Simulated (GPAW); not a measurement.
# Cu (I4/mmm) in GPAW: settings compared

The runs below take Cu through relaxation of cell and atoms, molecular dynamics, with PBEsol, PBE+D3(op).

Everything below comes from runs of GPAW 26.7.0. Logs are shortened: lines on timing, memory, paths and dates and some standing lists are left out, and cuts for length are marked. The log counts tension as positive stress, the text compression.

## Step 1: Starting point

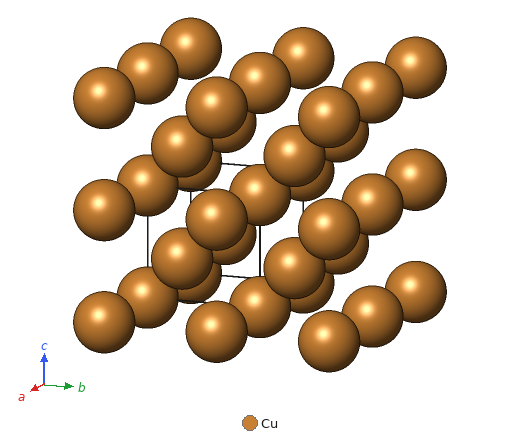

The structure, seen slightly off an axis (copper orange).

This isn't the form of Cu at room conditions, which is fcc.

## Step 2: Relaxation of cell and atoms, PBEsol, target pressure 20 GPa, at which the enthalpy is minimised

The input, run.py:

```python
from ase import Atoms
from ase.filters import FrechetCellFilter
from ase.io import write
from ase.optimize import BFGS
from ase.units import GPa
from gpaw import GPAW, PW, setup_paths

setup_paths.insert(0, '.')

atoms = Atoms(['Cu'],
              cell=[[-1.44279332, 1.44279332, 1.37608145],
                    [1.44279332, -1.44279332, 1.37608145],
                    [1.44279332, 1.44279332, -1.37608145]],
              scaled_positions=[[0.0, 0.0, 0.0]],
              pbc=True)

calc = GPAW(mode=PW(600),
            xc='PBEsol',
            kpts={'size': (13, 13, 13), 'gamma': True},
            occupations={'name': 'fermi-dirac', 'width': 0.05},
            nbands=14,
            convergence={'density': 1e-05, 'forces': 0.0001},
            maxiter=150,
            txt='gpaw.txt')
atoms.calc = calc
opt = BFGS(FrechetCellFilter(atoms, scalar_pressure=20 * GPa), trajectory='relax.traj', logfile='-')
done = opt.run(fmax=0.02, steps=60)
calc.write('gs.gpw')
write('result.traj', atoms)
print('Converged:', done)
print('Cell:', atoms.cell.cellpar().round(4))
print('Volume:', round(atoms.get_volume(), 4))
print(atoms.get_scaled_positions().round(5))
```

Potentials or basis: PAW data sets generated in the run's folder for this functional, pw.

Run with:

```
$ gpaw-setup -f PBEsol Cu
$ OMP_NUM_THREADS=1 python run.py
```

gpaw.txt:

```text
__  _  _
 | _ |_)|_||  |
 |__||  | ||/\| - 26.7.0

Input parameters:
  mode=PW(ecut=600.0),
  convergence={'density': 1e-05, 'forces': 0.0001},
  kpts=MonkhorstPack(size=(13, 13, 13), gamma=True),
  maxiter=150,
  nbands=14,
  occupations=Occupations(name='fermi-dirac', width=0.05),
  xc=XC(name='PBEsol')

Diagonalizing LCAO Hamiltonian
Converting LCAO to pw mode

       Cu

Atoms  # Å, Bohr magnetons
|   | symbol |        x |        y |        z |    initial magnetic moments |
|---|--------|----------|----------|----------|-----------------------------|
| 0 |     Cu | 0.000000 | 0.000000 | 0.000000 | ( 0.0000,  0.0000,  0.0000) |

Unit cell  # Å
| periodic |         x |         y |         z |  lengths |     angles |
|----------|-----------|-----------|-----------|----------|------------|
|      yes | -1.442793 |  1.442793 |  1.376081 | 2.461078 | 108.218096 |
|      yes |  1.442793 | -1.442793 |  1.376081 | 2.461078 | 108.218096 |
|      yes |  1.442793 |  1.442793 | -1.376081 | 2.461078 | 112.007635 |

Number of symmetries: 16
Symmetry operations  # r_c * U_cc + t_c -> r_c
|    | kind |            matrix            |
|----|------|------------------------------|
|  0 |  σ   |  1, 1, 1,  0, 0,-1,  0,-1, 0 |
|  1 |  C4  |  1, 1, 1,  0, 0,-1, -1, 0, 0 |
|  2 |  E   |  1, 0, 0,  0, 1, 0,  0, 0, 1 |
|  3 |  σ   |  1, 0, 0,  0, 1, 0, -1,-1,-1 |
|  4 |  σ   |  0, 1, 0,  1, 0, 0,  0, 0, 1 |
|  5 |  C2  |  0, 1, 0,  1, 0, 0, -1,-1,-1 |
|  6 |  C2  |  0, 0, 1, -1,-1,-1,  1, 0, 0 |
|  7 |  S4  |  0, 0, 1, -1,-1,-1,  0, 1, 0 |
|  8 |  C4  |  0, 0,-1,  1, 1, 1,  0,-1, 0 |
[... 381 lines left out ...]
Stress tensor  # eV/Ang^3
|         x |         y |         z |
|-----------|-----------|-----------|
| -0.073724 | -0.000000 | -0.000000 |
| -0.000000 | -0.073724 |  0.000000 |
| -0.000000 |  0.000000 | -0.077067 |

Forces  # eV/Ang
|        x |        y |        z |
|----------|----------|----------|
| -0.00000 | -0.00000 | -0.00000 |  # Cu   0

Interpolating wave functions to new cell

       Cu

Atoms  # Å, Bohr magnetons
|   | symbol |         x |         y |         z |    initial magnetic moments |
|---|--------|-----------|-----------|-----------|-----------------------------|
| 0 |     Cu | -0.000000 | -0.000000 | -0.000000 | ( 0.0000,  0.0000,  0.0000) |
[... 190 lines left out ...]
Stress tensor  # eV/Ang^3
|         x |         y |         z |
|-----------|-----------|-----------|
| -0.129835 |  0.000000 | -0.000000 |
|  0.000000 | -0.129835 |  0.000000 |
| -0.000000 |  0.000000 | -0.135452 |

Forces  # eV/Ang
|        x |        y |       z |
|----------|----------|---------|
| -0.00000 | -0.00000 | 0.00000 |  # Cu   0

Interpolating wave functions to new cell

       Cu

Atoms  # Å, Bohr magnetons
|   | symbol |         x |         y |         z |    initial magnetic moments |
|---|--------|-----------|-----------|-----------|-----------------------------|
| 0 |     Cu | -0.000000 | -0.000000 | -0.000000 | ( 0.0000,  0.0000,  0.0000) |
[... 138 lines left out ...]
SCF iterations
|iter     | |      energy | eigst |  dens |force |
|---------|-|-------------|-------|-------|------|
|iter:   1| |   -4.137700 | -3.43 |       |      |
|iter:   2| |   -4.137568 | -6.33 | -2.58 |      |
|iter:   3| |   -4.137329c| -5.45 | -2.67 |      |
|iter:   4| |   -4.137327c| -6.39 | -3.39 |      |
|iter:   5| |   -4.137328c| -5.92 | -3.56 |      |
|iter:   6| |   -4.137328c| -7.72c| -4.53 |      |
|iter:   7| |   -4.137328c| -8.51c| -4.64 |      |
|iter:   8| |   -4.137328c|-10.20c| -5.88c|      |
|iter:   9| |   -4.137328c|-10.32c| -6.23c|-25.97c|

Converged in 9 steps
Energy contributions relative to reference atoms: (reference = -44984.480490)

Energy contributions:
  Kinetic:          -9.447089
  Coulomb:           7.703084
  Zero:              0.065335
  External:          0.000000
  Xc:               -2.457527
  Entropy:          -0.002261
  Spinorbit:         0.000000
  ----------------------------
  Free energy:      -4.138459
  Extrapolated:     -4.137328
[... 25 lines left out ...]
Stress tensor  # eV/Ang^3
|         x |         y |         z |
|-----------|-----------|-----------|
| -0.122935 |  0.000000 | -0.000000 |
|  0.000000 | -0.122935 |  0.000000 |
| -0.000000 |  0.000000 | -0.128014 |

Forces  # eV/Ang
|        x |        y |       z |
|----------|----------|---------|
| -0.00000 | -0.00000 | 0.00000 |  # Cu   0

Interpolating wave functions to new cell

       Cu

Atoms  # Å, Bohr magnetons
|   | symbol |         x |         y |         z |    initial magnetic moments |
|---|--------|-----------|-----------|-----------|-----------------------------|
| 0 |     Cu | -0.000000 | -0.000000 | -0.000000 | ( 0.0000,  0.0000,  0.0000) |
[... 130 lines left out ...]
convergence criteria:
- Maximum integral of absolute [dens]ity change: 1e-05 electrons / valence electron
- Maximum change in the atomic [forces] across last 2 cycles: 0.0001 eV/Ang OR
Maximum error relative to the maximum force is below inf
- Maximum [total energy] change in last 3 cyles: 0.0005 eV / valence electron
- Maximum integral of absolute [eigenst]ate change: 4e-08 eV^2 / valence electron
maximum number of iterations: 150

SCF iterations
|iter     | |      energy | eigst |  dens |force |
|---------|-|-------------|-------|-------|------|
|iter:   1| |   -4.137580 | -4.03 |       |      |
|iter:   2| |   -4.137580 | -7.64c| -3.69 |      |
|iter:   3| |   -4.137578c| -7.43c| -3.73 |      |
|iter:   4| |   -4.137578c| -7.90c| -4.17 |      |
|iter:   5| |   -4.137578c| -8.78c| -5.31c|      |
|iter:   6| |   -4.137578c| -9.09c| -5.70c|-24.52c|

Converged in 6 steps
Energy contributions relative to reference atoms: (reference = -44984.480490)

Energy contributions:
  Kinetic:          -9.457078
  Coulomb:           7.711005
  Zero:              0.065300
  External:          0.000000
  Xc:               -2.455671
  Entropy:          -0.002267
  Spinorbit:         0.000000
  ----------------------------
  Free energy:      -4.138712
  Extrapolated:     -4.137578
[... 25 lines left out ...]
Stress tensor  # eV/Ang^3
|         x |         y |         z |
|-----------|-----------|-----------|
| -0.122726 |  0.000000 | -0.000000 |
|  0.000000 | -0.122726 |  0.000000 |
| -0.000000 |  0.000000 | -0.127532 |

Forces  # eV/Ang
|       x |       y |        z |
|---------|---------|----------|
| 0.00000 | 0.00000 | -0.00000 |  # Cu   0

Interpolating wave functions to new cell

       Cu

Atoms  # Å, Bohr magnetons
|   | symbol |        x |         y |         z |    initial magnetic moments |
|---|--------|----------|-----------|-----------|-----------------------------|
| 0 |     Cu | 0.000000 | -0.000000 | -0.000000 | ( 0.0000,  0.0000,  0.0000) |
[... 138 lines left out ...]
SCF iterations
|iter     | |      energy | eigst |  dens |force |
|---------|-|-------------|-------|-------|------|
|iter:   1| |   -4.138384 | -1.62 |       |      |
|iter:   2| |   -4.138355 | -5.43 | -2.56 |      |
|iter:   3| |   -4.138098c| -5.12 | -2.58 |      |
|iter:   4| |   -4.138085c| -6.02 | -3.15 |      |
|iter:   5| |   -4.138086c| -8.24c| -4.16 |      |
|iter:   6| |   -4.138086c| -8.74c| -4.52 |      |
|iter:   7| |   -4.138086c| -7.58c| -4.79 |      |
|iter:   8| |   -4.138086c| -9.64c| -6.17c|      |
|iter:   9| |   -4.138086c|-10.99c| -6.52c|-25.43c|

Converged in 9 steps
Energy contributions relative to reference atoms: (reference = -44984.480490)

Energy contributions:
  Kinetic:          -9.503719
  Coulomb:           7.750174
  Zero:              0.065365
  External:          0.000000
  Xc:               -2.448684
  Entropy:          -0.002444
  Spinorbit:         0.000000
  ----------------------------
  Free energy:      -4.139308
  Extrapolated:     -4.138086
[... 235 lines left out ...]
Stress tensor  # eV/Ang^3
|         x |         y |         z |
|-----------|-----------|-----------|
| -0.124144 |  0.000000 | -0.000000 |
|  0.000000 | -0.124144 |  0.000000 |
| -0.000000 |  0.000000 | -0.124926 |

Forces  # eV/Ang
|       x |        y |       z |
|---------|----------|---------|
| 0.00000 | -0.00000 | 0.00000 |  # Cu   0

# Writing to gs.gpw (mode='')
```

It took 94 s on 1 thread of Arm Neoverse V2, shared host; peak memory 0.19 GiB.

What came out:

```
Free energy                                            : -4.1384 eV
Relaxed volume                                         : 10.44 Å³/atom
Relaxed cell                                           : a = 2.385 Å, b = 2.385 Å, c = 2.385 Å, α = 108.83°, β = 108.83°, γ = 110.76°
Space group after relaxing                             : I4/mmm (No. 139)
Energy change on relaxing (the enthalpy is what falls) : +61.7 meV/atom
Ionic steps                                            : 7
Pressure after relaxing                                : 19.9 GPa
Band gap on the k mesh                                 : none (metal or under the smearing width)
```

Stress tensor (GPa, compression positive):
```
19.89  0.00  0.00
 0.00 19.89  0.00
 0.00  0.00 20.02
```

The path:
```tsv
step	energy change (eV)	largest force (eV/Å)	pressure (GPa)	volume (Å³)
1	0.0000	0.0000	0.65	11.46
2	0.0256	0.0000	11.99	10.80
3	0.0674	0.0000	21.10	10.40
4	0.0615	0.0000	19.97	10.44
5	0.0612	0.0000	19.92	10.44
6	0.0607	0.0000	19.77	10.45
7	0.0617	0.0000	19.93	10.44
```

Final structure:
```
Cu
1.0
    -1.38774    1.38774    1.35498
     1.38774   -1.38774    1.35498
     1.38774    1.38774   -1.35498
Cu
1
Direct
  0.00000 0.00000 0.00000
```

Caveat: later steps reuse the first step's grids.

## Step 3: Relaxation of cell and atoms, PBEsol, target pressure 30 GPa, at which the enthalpy is minimised

run.py: that of step 2 with these lines changed.

```diff
@@ -25,3 +25,3 @@
 atoms.calc = calc
-opt = BFGS(FrechetCellFilter(atoms, scalar_pressure=20 * GPa), trajectory='relax.traj', logfile='-')
+opt = BFGS(FrechetCellFilter(atoms, scalar_pressure=30 * GPa), trajectory='relax.traj', logfile='-')
 done = opt.run(fmax=0.02, steps=60)
```

Potentials or basis: PAW data sets generated in the run's folder for this functional, pw.

Run with:

```
$ gpaw-setup -f PBEsol Cu
$ OMP_NUM_THREADS=1 python run.py
```

It took 84 s on 1 thread of Arm Neoverse V2, shared host; peak memory 0.19 GiB.

It converged, with:

```
Free energy                                            : -4.0807 eV
Relaxed volume                                         : 10.07 Å³/atom
Relaxed cell                                           : a = 2.356 Å, b = 2.356 Å, c = 2.356 Å, α = 108.86°, β = 108.86°, γ = 110.71°
Space group after relaxing                             : I4/mmm (No. 139)
Energy change on relaxing (the enthalpy is what falls) : +119.2 meV/atom
Ionic steps                                            : 6
Pressure after relaxing                                : 29.9 GPa
Band gap on the k mesh                                 : none (metal or under the smearing width)
```

Stress tensor (GPa, compression positive):
```
29.80  0.00  0.00
 0.00 29.80  0.00
 0.00  0.00 30.17
```

Step by step:
```tsv
step	energy change (eV)	largest force (eV/Å)	pressure (GPa)	volume (Å³)
1	0.0000	0.0000	0.65	11.46
2	0.0577	0.0000	19.23	10.47
3	0.1320	0.0000	31.96	10.01
4	0.1190	0.0000	29.93	10.07
5	0.1187	0.0000	29.89	10.07
6	0.1192	0.0000	29.92	10.07
```

Final structure:
```
Cu
1.0
    -1.37083    1.37083    1.33961
     1.37083   -1.37083    1.33961
     1.37083    1.37083   -1.33961
Cu
1
Direct
  0.00000 0.00000 0.00000
```

Levels at points of the mesh, in eV from the Fermi level:
| k point | band 2 | band 3 | band 4 | band 5 | band 6 | band 7 | band 8 | band 9 | band 10 |
| --- | --- | --- | --- | --- | --- | --- | --- | --- | --- |
| (0.00, 0.00, 0.00) | -3.67 | -3.56 | -3.56 | -2.38 | -2.26 | 27.12 | 27.12 | 27.73 | 31.25 |

Caveat: later steps reuse the first step's grids. Zero-point motion and thermal expansion aren't in these numbers.

[end of part 1 of 2]
